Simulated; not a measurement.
**Geometry relaxation, with input and output: Al13N12 (part 4 of 4)**

Al13N12 (slab, 25 atoms in the cell); DFT PBE+D3(BJ), scalar-relativistic, plane waves, PAW, spin-polarised; cutoff 420 eV, 5×6×1 k-mesh, Gaussian smearing of 0.05 eV, collinear spins. The structure derives from an entry of the Crystallography Open Database. The input holds or restrains some coordinates. It belongs to a series of runs on one base structure; here: Al put at a hollow Al-N-Al site.

### Trajectory as extended XYZ, continued
```
25
Lattice="6.2188 0.0000 0.0000 0.0000 4.9788 0.0000 0.0000 0.0000 25.2833" Properties=species:S:1:pos:R:3:forces:R:3 step=3 energy=-11622.70754
Al    3.1094    4.9710    8.5000   -0.0026  -1.8066   1.7754
Al    0.0000    4.9710    8.5000    0.0023  -1.8050   1.7939
N     3.1094    3.0697    8.5000    0.0026   0.7867   0.3802
N     0.0000    3.0697    8.5000   -0.0032   0.7800   0.3893
Al    4.6641    2.4816    9.3976   -0.0204   1.0332  -1.7937
Al    1.5547    2.4816    9.3976    0.0199   1.0328  -1.7854
N     4.6641    0.5803    9.3976   -0.0225   0.3202  -1.1655
N     1.5547    0.5803    9.3976    0.0204   0.3215  -1.1802
Al    4.6641    4.9710   11.1928   -0.0808  -0.3408   0.3135
Al    1.5547    4.9710   11.1928    0.0597  -0.3459   0.2750
N     4.6641    3.0697   11.1928   -0.0890   0.0251   0.3016
N     1.5547    3.0697   11.1928    0.0804   0.0548   0.3248
Al    0.0002    2.4733   12.0255    0.0726   0.0553   0.1524
Al    3.1091    2.4792   12.0393   -0.0754   0.0209   0.0102
N     0.0013    0.5834   12.0592   -0.0080  -0.0018   0.0759
N     3.1069    0.5827   12.0850   -0.0086   0.0374   0.1028
Al   -0.0068    4.9985   13.9195   -0.0295  -0.0188  -0.3251
Al    3.1004    5.0157   13.9737    0.0332   0.0338  -0.1774
N    -0.0013    3.1101   13.8399   -0.0454   0.1203  -0.2208
N     3.1159    3.1239   13.8663    0.0033  -0.0056   0.1020
Al    1.5647    2.4567   14.6118   -0.2864   0.5160   0.2243
Al    4.6651    2.3932   14.5072    0.2427   0.1306   0.0028
N     1.5234    0.6419   14.7493   -0.0595  -0.1908   0.4762
N     4.6773    0.6263   14.7389    0.0081   0.0561   0.2409
Al    0.5600    1.4865   16.8107    0.1858  -0.8110  -0.2968
25
Lattice="6.2188 0.0000 0.0000 0.0000 4.9788 0.0000 0.0000 0.0000 25.2833" Properties=species:S:1:pos:R:3:forces:R:3 step=5 energy=-11623.07994
Al    3.1094    4.9710    8.5000   -0.0037  -1.8000   1.6872
Al    0.0000    4.9710    8.5000    0.0033  -1.7951   1.7084
N     3.1094    3.0697    8.5000    0.0020   0.7716   0.4209
N     0.0000    3.0697    8.5000   -0.0030   0.7604   0.4402
Al    4.6641    2.4816    9.3976   -0.0384   1.0305  -1.8440
Al    1.5547    2.4816    9.3976    0.0364   1.0289  -1.8500
N     4.6641    0.5803    9.3976   -0.0320   0.3196  -1.0310
N     1.5547    0.5803    9.3976    0.0291   0.3205  -1.0519
Al    4.6641    4.9710   11.1928   -0.1858  -0.2727   0.2680
Al    1.5547    4.9710   11.1928    0.1382  -0.2937   0.2006
N     4.6641    3.0697   11.1928   -0.1691   0.0625   0.4584
N     1.5547    3.0697   11.1928    0.1314   0.1347   0.3803
Al    0.0040    2.4819   12.0273   -0.0023   0.0423   0.0048
Al    3.1034    2.4882   12.0537    0.0052   0.0425   0.0635
N     0.0020    0.5933   12.0576    0.0197   0.0142  -0.0043
N     3.1040    0.5900   12.1027   -0.0137  -0.0115   0.0249
Al   -0.0152    5.0170   13.8851   -0.0848   0.0727  -0.1187
Al    3.1005    5.0389   13.9836    0.0541   0.0297  -0.0307
N    -0.0045    3.1364   13.8185    0.0401   0.0136   0.0299
N     3.1080    3.1370   13.8981   -0.0594  -0.0293   0.0713
Al    1.5342    2.5181   14.6748   -0.1184   0.0525   0.1712
Al    4.6795    2.4212   14.5267    0.0335   0.0306   0.0745
N     1.5072    0.6500   14.7998   -0.0464  -0.0389   0.1843
N     4.6860    0.6465   14.7606   -0.0046   0.0050  -0.0081
Al    0.6491    1.1129   16.7393    0.2693  -0.4918  -0.2626
25
Lattice="6.2188 0.0000 0.0000 0.0000 4.9788 0.0000 0.0000 0.0000 25.2833" Properties=species:S:1:pos:R:3:forces:R:3 step=7 energy=-11623.31888
Al    3.1094    4.9710    8.5000   -0.0074  -1.7987   1.6517
Al    0.0000    4.9710    8.5000    0.0070  -1.7915   1.6704
N     3.1094    3.0697    8.5000    0.0033   0.7654   0.4436
N     0.0000    3.0697    8.5000   -0.0047   0.7527   0.4668
Al    4.6641    2.4816    9.3976   -0.0462   1.0242  -1.8673
Al    1.5547    2.4816    9.3976    0.0431   1.0274  -1.8639
N     4.6641    0.5803    9.3976   -0.0345   0.3205  -0.9617
N     1.5547    0.5803    9.3976    0.0318   0.3208  -0.9958
Al    4.6641    4.9710   11.1928   -0.2207  -0.2243   0.2170
Al    1.5547    4.9710   11.1928    0.1785  -0.2807   0.1403
N     4.6641    3.0697   11.1928   -0.2041   0.0639   0.6386
N     1.5547    3.0697   11.1928    0.1551   0.1426   0.4891
Al    0.0051    2.4882   12.0346    0.0133   0.0037   0.1081
Al    3.1016    2.4925   12.0694   -0.0267  -0.0205   0.0919
N     0.0045    0.5967   12.0584   -0.0213  -0.0094  -0.0897
N     3.1019    0.5878   12.1112    0.0150  -0.0062  -0.1292
Al   -0.0300    5.0174   13.8651   -0.0294   0.0230   0.1352
Al    3.1071    5.0310   13.9707    0.0432   0.0118   0.0625
N    -0.0044    3.1298   13.8411    0.0467   0.0155  -0.1090
N     3.0948    3.1234   13.9287   -0.0542  -0.0069   0.0519
Al    1.5177    2.5269   14.7429   -0.0832  -0.1041   0.1777
Al    4.6804    2.4174   14.5630   -0.0013   0.0395   0.1316
N     1.5089    0.6196   14.8067    0.0974   0.2768  -0.4741
N     4.6820    0.6391   14.7567    0.0131  -0.0355  -0.0672
Al    0.8430    0.7858   16.6314    0.0862  -0.5099   0.0809
25
Lattice="6.2188 0.0000 0.0000 0.0000 4.9788 0.0000 0.0000 0.0000 25.2833" Properties=species:S:1:pos:R:3:forces:R:3 step=9 energy=-11623.49822
Al    3.1094    4.9710    8.5000    0.0002  -1.8141   1.7913
Al    0.0000    4.9710    8.5000   -0.0006  -1.8070   1.8130
N     3.1094    3.0697    8.5000    0.0003   0.7965   0.3602
N     0.0000    3.0697    8.5000   -0.0016   0.7852   0.3854
Al    4.6641    2.4816    9.3976   -0.0523   1.0214  -1.7066
Al    1.5547    2.4816    9.3976    0.0479   1.0301  -1.7126
N     4.6641    0.5803    9.3976   -0.0265   0.3186  -1.1766
N     1.5547    0.5803    9.3976    0.0266   0.3189  -1.1796
Al    4.6641    4.9710   11.1928   -0.1798  -0.2838   0.1124
Al    1.5547    4.9710   11.1928    0.1683  -0.3199   0.1515
N     4.6641    3.0697   11.1928   -0.2335   0.0375   0.7079
N     1.5547    3.0697   11.1928    0.1689   0.1008   0.5512
Al    0.0050    2.4916   12.0520    0.0297  -0.0593  -0.0260
Al    3.0999    2.4931   12.0935   -0.0353  -0.0368  -0.0548
N     0.0016    0.5960   12.0438   -0.0086   0.0306  -0.0227
N     3.1080    0.5844   12.0889   -0.0089   0.0337   0.0015
Al   -0.0368    5.0152   13.8502    0.0604   0.0820  -0.0309
Al    3.1250    5.0174   13.9424   -0.0193   0.0833   0.0263
N    -0.0061    3.1288   13.8515    0.0531  -0.0720   0.0860
N     3.0877    3.1137   13.9544   -0.0851   0.0106  -0.0262
Al    1.5021    2.5270   14.8210    0.0078  -0.0396  -0.0375
Al    4.6779    2.4264   14.5913    0.0125  -0.2306  -0.0296
N     1.5248    0.6318   14.7187   -0.0408   0.1188   0.0585
N     4.6854    0.6328   14.7439   -0.0282   0.1267   0.0211
Al    0.9891    0.4269   16.5663    0.1449  -0.2316  -0.0632
25
Lattice="6.2188 0.0000 0.0000 0.0000 4.9788 0.0000 0.0000 0.0000 25.2833" Properties=species:S:1:pos:R:3:forces:R:3 step=10 energy=-11623.54205
Al    3.1094    4.9710    8.5000    0.0015  -1.8148   1.8070
Al    0.0000    4.9710    8.5000   -0.0018  -1.8087   1.8263
N     3.1094    3.0697    8.5000   -0.0010   0.7992   0.3534
N     0.0000    3.0697    8.5000   -0.0004   0.7886   0.3764
Al    4.6641    2.4816    9.3976   -0.0494   1.0218  -1.6857
Al    1.5547    2.4816    9.3976    0.0446   1.0300  -1.7025
N     4.6641    0.5803    9.3976   -0.0250   0.3188  -1.2001
N     1.5547    0.5803    9.3976    0.0257   0.3178  -1.2002
Al    4.6641    4.9710   11.1928   -0.1902  -0.2918   0.0713
Al    1.5547    4.9710   11.1928    0.1885  -0.3404   0.1047
N     4.6641    3.0697   11.1928   -0.2103   0.0336   0.7562
N     1.5547    3.0697   11.1928    0.1400   0.1162   0.5481
Al    0.0075    2.4899   12.0562   -0.0162  -0.0047  -0.0466
Al    3.0966    2.4938   12.0958    0.0134  -0.0259  -0.0601
N     0.0030    0.5973   12.0385   -0.0427  -0.0154   0.0424
N     3.1071    0.5874   12.0838    0.0200  -0.0162   0.0009
Al   -0.0373    5.0164   13.8443    0.0313   0.0205   0.0417
Al    3.1285    5.0161   13.9319   -0.0033   0.0116   0.0132
N    -0.0043    3.1210   13.8606    0.0092   0.0272   0.0636
N     3.0818    3.1086   13.9540    0.0087   0.0567  -0.0190
Al    1.5000    2.5277   14.8468    0.0827  -0.1112  -0.0288
Al    4.6757    2.4179   14.5904   -0.0842  -0.0129  -0.1208
N     1.5301    0.6294   14.7059   -0.0630   0.1596   0.0184
N     4.6833    0.6361   14.7396   -0.0041  -0.1238   0.0013
Al    1.0909    0.2625   16.5269    0.1259  -0.1361   0.0386
25
Lattice="6.2188 0.0000 0.0000 0.0000 4.9788 0.0000 0.0000 0.0000 25.2833" Properties=species:S:1:pos:R:3:forces:R:3 step=12 energy=-11623.59276
Al    3.1094    4.9710    8.5000    0.0014  -1.8095   1.7951
Al    0.0000    4.9710    8.5000   -0.0015  -1.8065   1.8032
N     3.1094    3.0697    8.5000    0.0001   0.7913   0.3719
N     0.0000    3.0697    8.5000   -0.0007   0.7866   0.3828
Al    4.6641    2.4816    9.3976   -0.0232   1.0188  -1.7140
Al    1.5547    2.4816    9.3976    0.0204   1.0308  -1.7293
N     4.6641    0.5803    9.3976   -0.0104   0.3202  -1.1753
N     1.5547    0.5803    9.3976    0.0127   0.3185  -1.1780
Al    4.6641    4.9710   11.1928   -0.0757  -0.3263   0.0387
Al    1.5547    4.9710   11.1928    0.1011  -0.3721   0.0592
N     4.6641    3.0697   11.1928   -0.1007  -0.0154   0.7876
N     1.5547    3.0697   11.1928    0.0679   0.0829   0.5344
Al    0.0102    2.4873   12.0629   -0.0049  -0.0235  -0.0521
Al    3.0964    2.4873   12.0818   -0.0023  -0.0199  -0.0658
N     0.0031    0.5895   12.0503   -0.0073   0.0069   0.0827
N     3.1084    0.5829   12.0714   -0.0139   0.0257   0.0570
Al   -0.0257    4.9997   13.8674   -0.0793   0.0552  -0.0639
Al    3.1344    4.9963   13.9080    0.1286   0.0436  -0.0866
N     0.0062    3.1045   13.8845    0.0580  -0.0878   0.0591
N     3.0847    3.0974   13.9281   -0.0377  -0.0526  -0.0369
Al    1.5273    2.4935   14.8627    0.0587   0.0218  -0.0481
Al    4.6654    2.3928   14.5533   -0.0001  -0.1515   0.0059
N     1.5511    0.6140   14.7032   -0.1048   0.0494   0.0772
N     4.6780    0.6088   14.7360   -0.0538   0.0883  -0.0167
Al    1.3675   -0.0005   16.4886    0.0673   0.0255   0.1120
25
Lattice="6.2188 0.0000 0.0000 0.0000 4.9788 0.0000 0.0000 0.0000 25.2833" Properties=species:S:1:pos:R:3:forces:R:3 step=14 energy=-11623.60578
Al    3.1094    4.9710    8.5000    0.0001  -1.8077   1.7865
Al    0.0000    4.9710    8.5000   -0.0002  -1.8076   1.7868
N     3.1094    3.0697    8.5000    0.0012   0.7863   0.3820
N     0.0000    3.0697    8.5000   -0.0013   0.7861   0.3823
Al    4.6641    2.4816    9.3976   -0.0007   1.0225  -1.7283
Al    1.5547    2.4816    9.3976    0.0005   1.0350  -1.7413
N     4.6641    0.5803    9.3976   -0.0005   0.3212  -1.1528
N     1.5547    0.5803    9.3976    0.0003   0.3195  -1.1605
Al    4.6641    4.9710   11.1928   -0.0041  -0.3240   0.0767
Al    1.5547    4.9710   11.1928    0.0020  -0.3774   0.0858
N     4.6641    3.0697   11.1928   -0.0040  -0.0274   0.7708
N     1.5547    3.0697   11.1928    0.0012   0.0765   0.4959
Al    0.0119    2.4849   12.0681   -0.0010  -0.0033  -0.0036
Al    3.0974    2.4848   12.0686    0.0000  -0.0012  -0.0038
N     0.0028    0.5853   12.0650   -0.0026  -0.0014  -0.0009
N     3.1065    0.5851   12.0656    0.0027  -0.0009   0.0025
Al   -0.0270    4.9964   13.8898   -0.0120   0.0015   0.0068
Al    3.1351    4.9964   13.8917    0.0108   0.0014   0.0040
N     0.0165    3.0946   13.9030   -0.0001   0.0188   0.0033
N     3.0913    3.0945   13.9043    0.0018   0.0168   0.0037
Al    1.5535    2.4924   14.8532   -0.0023   0.0078   0.0104
Al    4.6637    2.3826   14.5457    0.0013  -0.0003   0.0278
N     1.5535    0.6115   14.7190    0.0040  -0.0032   0.0042
N     4.6640    0.6069   14.7356   -0.0015  -0.0180  -0.0115
Al    1.5448    0.0455   16.5369    0.0042  -0.0208  -0.0269
25
Lattice="6.2188 0.0000 0.0000 0.0000 4.9788 0.0000 0.0000 0.0000 25.2833" Properties=species:S:1:pos:R:3:forces:R:3 step=16 energy=-11623.60621
Al    3.1094    4.9710    8.5000    0.0004  -1.8074   1.7844
Al    0.0000    4.9710    8.5000   -0.0004  -1.8074   1.7842
N     3.1094    3.0697    8.5000    0.0012   0.7857   0.3836
N     0.0000    3.0697    8.5000   -0.0012   0.7857   0.3834
Al    4.6641    2.4816    9.3976    0.0003   1.0222  -1.7296
Al    1.5547    2.4816    9.3976   -0.0003   1.0347  -1.7420
N     4.6641    0.5803    9.3976    0.0002   0.3212  -1.1497
N     1.5547    0.5803    9.3976   -0.0002   0.3195  -1.1562
Al    4.6641    4.9710   11.1928    0.0003  -0.3254   0.0696
Al    1.5547    4.9710   11.1928   -0.0010  -0.3764   0.0873
N     4.6641    3.0697   11.1928    0.0014  -0.0265   0.7762
N     1.5547    3.0697   11.1928   -0.0016   0.0737   0.5097
Al    0.0117    2.4849   12.0692    0.0040   0.0036   0.0101
Al    3.0978    2.4849   12.0690   -0.0043   0.0045   0.0092
N     0.0025    0.5850   12.0656    0.0016   0.0016  -0.0003
N     3.1068    0.5853   12.0653   -0.0002  -0.0006  -0.0024
Al   -0.0275    4.9969   13.8907    0.0226  -0.0104   0.0023
Al    3.1371    4.9969   13.8899   -0.0187  -0.0066  -0.0059
N     0.0168    3.0948   13.9066    0.0005   0.0041  -0.0051
N     3.0923    3.0954   13.9057    0.0045  -0.0069  -0.0034
Al    1.5549    2.4932   14.8593    0.0046  -0.0098  -0.0211
Al    4.6638    2.3824   14.5501   -0.0033   0.0127  -0.0099
N     1.5552    0.6121   14.7184   -0.0050  -0.0033   0.0101
N     4.6639    0.6060   14.7351   -0.0006   0.0035   0.0184
Al    1.5627    0.0136   16.5229   -0.0047   0.0083  -0.0026
```

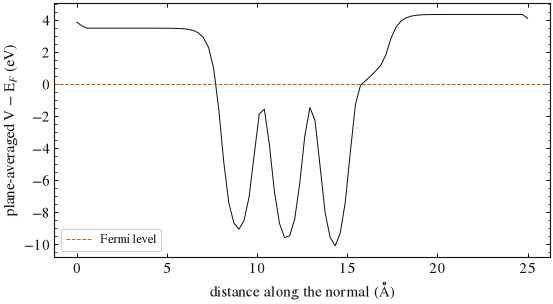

**Figure 1.** Plane average of the electrostatic potential energy of an electron across the cell, from the Fermi level. The vacuum level lies 4.34 eV above the Fermi level on the upper side and 3.48 eV on the lower.

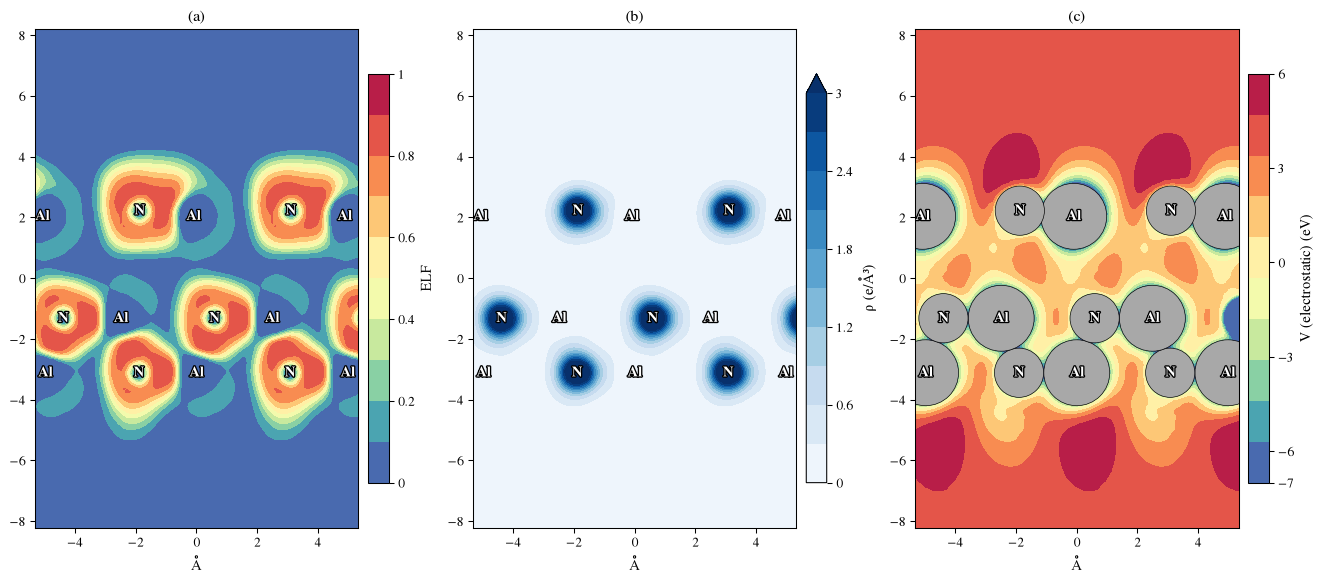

**Figure 2.** (a) electron localisation function; (b) valence charge density (pseudo); (c) electrostatic potential energy of an electron on the (100) plane of the calculation cell, a cut from vacuum to vacuum. Grey discs, where drawn, cover atomic cores. Atoms in the plane: Al and N. Al–N (1.79 Å): ρ is about 0.81 e/Å³ halfway; the ELF is about 0.85 at the midpoint. Al–N (1.89 Å): ρ at the midpoint is about 0.67 e/Å³; the ELF is about 0.85 at the midpoint. The density dies away to nearly zero in the vacuum. In a PAW calculation such maps are meaningful between the atoms, not at the nuclei.

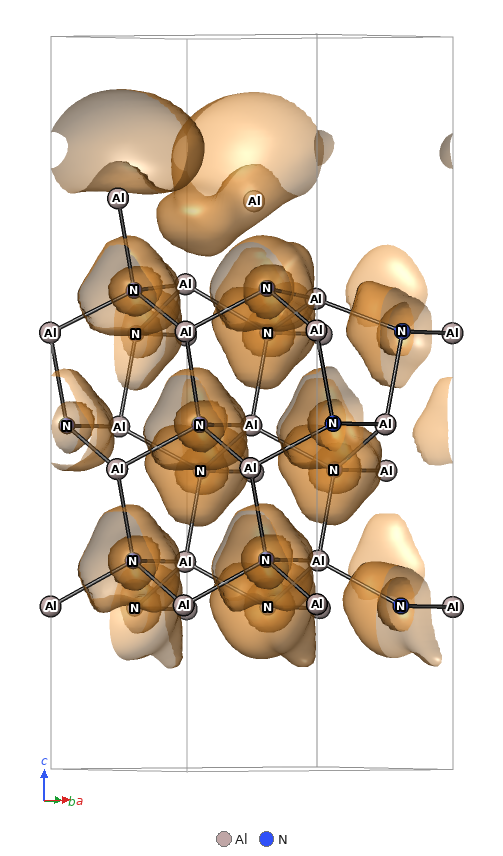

**Figure 3.** Isosurface of the ELF at 0.75 (orange), seen at an oblique angle. Only the valence region is drawn (cores and ρ < 0.01 e/Å³ removed). Sticks mark near contacts. Values along some short contacts: Al–N (1.79 Å): the ELF is about 0.85 at the midpoint. Al–N (1.84 Å): the ELF is about 0.85 at the midpoint.

### Key numbers

```tsv
quantity	value
outcome	converged under the restraints of the input
electrons treated	99
free energy	−11623.6062 eV
work function, top face	4.34 eV
work function, bottom face	3.48 eV
Fermi energy	0.639 eV
gap on the k-point mesh	none (metallic)
net moment of the cell	0.00 μB
integrated absolute moment	0.00 μB
final volume	782.83 Å³
work function (upper face)	4.34 eV
largest force (length of the vector) at the end, held atoms and coordinates included	2.540 eV/Å
hardware	4 threads of Intel Xeon (Granite Rapids), 32 GiB of memory available, shared host
wall time	16 min (CPU time 62 min)
peak memory	2.6 GiB
```

### Notes

Notes on the run: starting moments were lost or changed; the exchange-correlation potential is rough where the density is thin.
